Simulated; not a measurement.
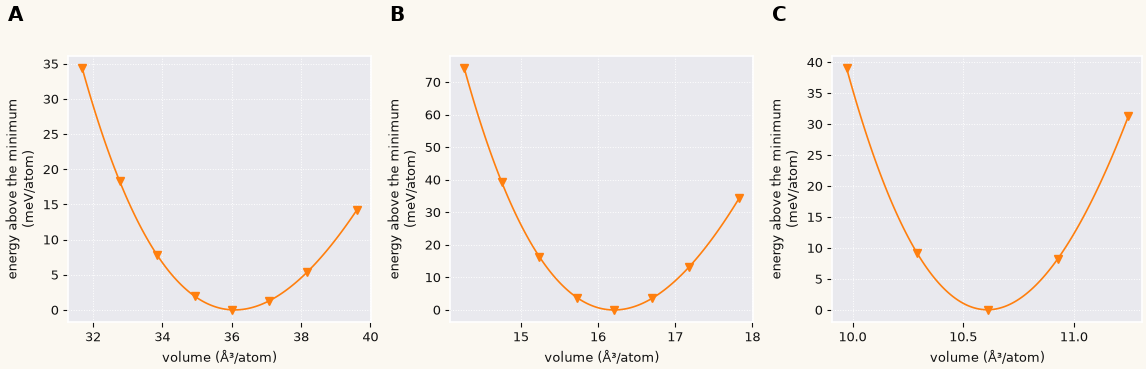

Each panel shows the energy above the minimum against volume for one of these solids: Al, Im-3m (No. 229); IrO₂, P4_2/mnm (No. 136); KBr, Fm-3m (No. 225).

Method: third-order Birch-Murnaghan fit to density functional energies at scaled volumes of the given relaxed cell, shape and atoms relaxed at each volume (as far as symmetry leaves them free); energies count from the fitted minimum; plane waves with PAW datasets, Γ-centred k mesh. Level: r2SCAN, no spin polarisation.

> Match the panels to the solids.

A is KBr (energy above the minimum from 0.0 meV/atom to 34.4 meV/atom, V0 36.09 Å³/atom, B0 15.9 GPa); B is Al (energy above the minimum from 0.0 meV/atom to 74.3 meV/atom, V0 16.21 Å³/atom, B0 80.9 GPa); C is IrO₂ (energy above the minimum from 0.0 meV/atom to 39.0 meV/atom, V0 10.61 Å³/atom, B0 292 GPa).

For IrO₂, limits of the calculation: no spin polarisation, a magnetic state may lie lower.

Time and hardware: 21 of the runs behind this needed 1.7 to 85 s of wall time each (median 3.4 s), on 1 to 2 threads of Arm Neoverse V1 or Intel Xeon Platinum 8488C (Sapphire Rapids). The hosts were shared with other jobs. The program was a development build.
